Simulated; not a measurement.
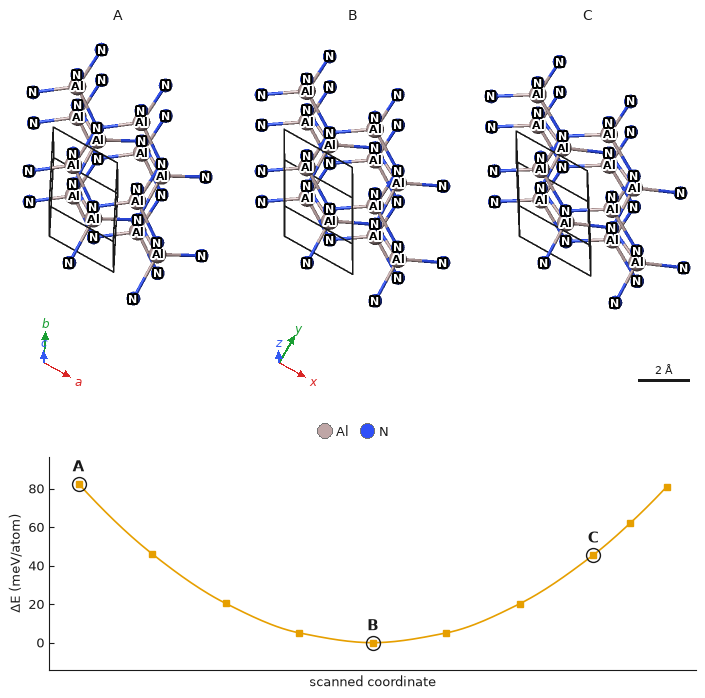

Frames of a one-coordinate scan of crystalline AlN (P6_3mc). x, y and z are the Cartesian axes of the input. A ball-and-stick model of the cell of the calculation, repeated 2 × 2 × 1 with one cell outlined, seen along the c axis, with a slight tilt.

The calculation used an electronic-structure code, DFT PBE, scalar-relativistic, plane waves, PAW. Set-up: plane-wave cutoff 420 eV; k-point mesh 12 × 12 × 6; occupations gaussian; smearing width 0.05 eV; no spin polarisation. Energies (free energies at the smearing named) are counted from the relaxed crystal.

### Which coordinate changes from frame to frame?

The cell is strained along x and oppositely along y, with the atoms kept at their fractional coordinates. In the frames the strain is −0.06 (A), 0.00 (B), 0.045 (C). The lowest computed point lies at the strain 0.00 (0.0 meV/atom). The curvature at zero strain, (1/V) d²E/dε², is about 680 GPa; it is C₁₁ + C₂₂ − 2C₁₂ with clamped ions. The distortion takes the space group from P6_3mc to Cmc2_1. At the strain −0.06 the cell of the drawing goes a 3.130 → 2.942 Å, b 3.130 → 3.228 Å, γ 120.0° → 117.1°.

Time and hardware: 10 of the runs behind this (PBE single point; inputs of 4 atoms) needed 5.7 to 13 s of wall time each (median 8.5 s), on one thread of Arm Neoverse V1. Launch command: `dft run input.yaml --threads 1 --pin off --max-ram 2560MiB --backend cpu --events-out ev --progress --plain --runs-dir out`. The hosts were shared with other jobs. The program was a development build.
